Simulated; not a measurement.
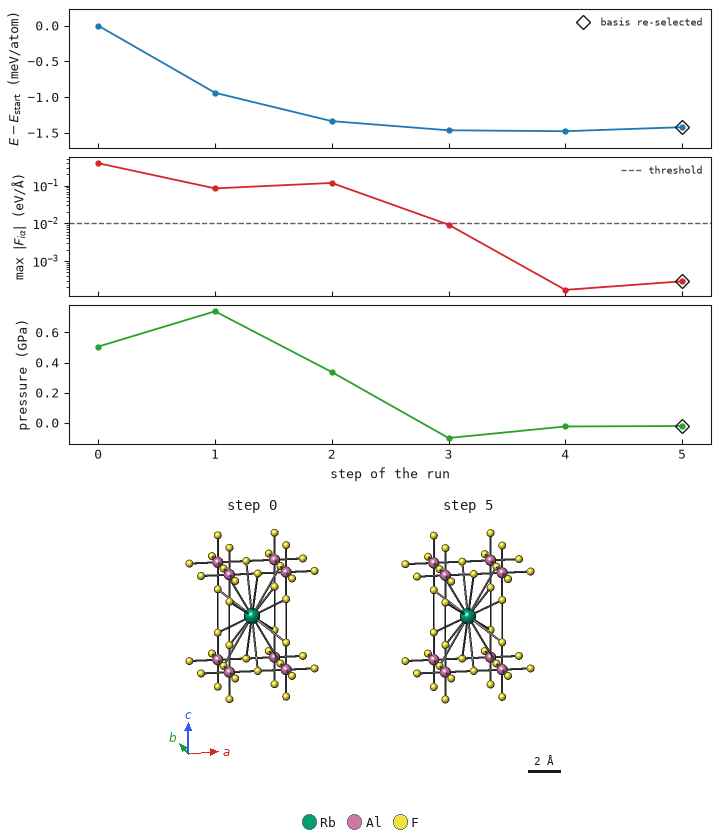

First and last geometry of a relaxation of crystalline RbAlF₄ (built on the database type), with the history of the run. A ball-and-stick model of the cell of the calculation, seen slightly off an axis.

Case: structure reported for this formula (P4/mmm, No. 123).

All numbers below come from DFT r2SCAN, scalar-relativistic, plane waves, PAW. Set-up: plane-wave cutoff 500 eV; k-point mesh 6 × 6 × 4; occupations gaussian; smearing width 0.02 eV; no spin polarisation; cell and atoms relaxed; force threshold 0.01 eV/Å; at most 80 steps.

Read the history and describe the run.

Answer. It converged. The energy falls by 1.4 meV per atom in 4 accepted moves (5 points after the start). Largest force component: 0.4 eV/Å at the start, 0.00029 eV/Å at the end. Pressure: 0.51 GPa at the start and −0.02 GPa at the end. The SCF was repeated once at an unchanged geometry on a basis and grid sized afresh for the cell, which shifted the energy by 0.1 meV per atom at most. The largest moves relative to the cell, 0.027 Å, are those of F atoms. Rb and Al stay in place. Cell: a = b unchanged at 3.659 Å, c 6.306 → 6.266 Å (−0.6 %). Volume −0.6 %. Among the contacts that change: F–Rb 3.645 → 3.628 Å, F–Rb 2.945 → 2.928 Å, Al–F 1.747 → 1.763 Å. The space group stays P4/mmm (No. 123).

The r2SCAN cell relaxation behind this (6 atoms in its input) took 31 s of wall time on one thread of virtual AMD Turin (Zen 5), with a peak memory of 0.58 GiB. Command: `dft run input.yaml --threads 1 --pin off --max-ram 2560MiB --backend cpu --events-out ev --progress --plain --runs-dir out`. The host was shared with other jobs. The program was a development build.
